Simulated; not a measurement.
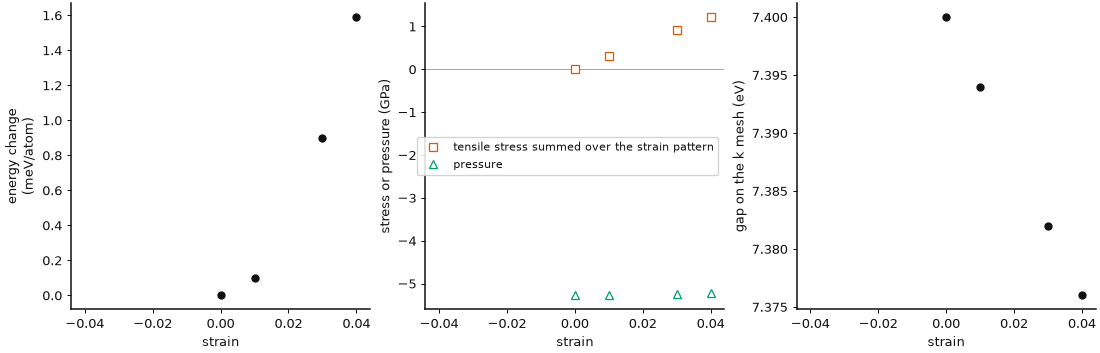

The figure shows the energy change, tensile stress summed over the strain pattern, pressure and gap on the k mesh against strain for NaHF₂, space group R-3m (No. 166).

Starting cell:
```xyz
4
Lattice="1.7284 0.9979 4.6389 -1.7284 0.9979 4.6389 0.0000 -1.9958 4.6389" Properties=species:S:1:pos:R:3 pbc="T T T"
Na    0.0000    0.0000    0.0000
H     0.0000    0.0000    6.9583
F     0.0000    0.0000    5.7058
F     0.0000    0.0000    8.2108
```

Calculation: homogeneous strain of a crystal along one Voigt pattern with engineering shear, fractional coordinates fixed, by plane-wave density functional theory with PAW datasets, free energies less that of the undisturbed cell, pressure positive in compression; scalar-relativistic. Level: r2SCAN, no spin polarisation.

wave cutoff 500 eV; k mesh 12×12×12; occupations Gaussian; smearing width 0.05 eV; k shift (0, 0, 0) (mesh steps); start as given; strain pattern (0, 0, 0, 1, 0, 0) (xx yy zz yz xz xy with engineering shear).

The points at strain −0.04 and −0.02 are left out of the plot. What values does the calculation give there?

```csv
strain,energy change (meV/atom),tensile stress summed over the strain pattern (GPa),pressure (GPa),gap on the k mesh (eV)
-0.04,1.64,-1.269,-5.227,7.376
-0.02,0.41,-0.627,-5.263,7.388
```

Note: reference crystal is not relaxed.

Run times: 6 of the runs behind this (r2SCAN single point; inputs of 4 atoms) needed 19 to 45 s of wall time each (median 45 s), on one thread of Arm Neoverse V1. Launch command: `dft run input.yaml --threads 1 --pin off --max-ram 2560MiB --backend cpu --events-out ev --progress --plain --runs-dir out`. The hosts were shared, so the times are rough. The program was a development build.
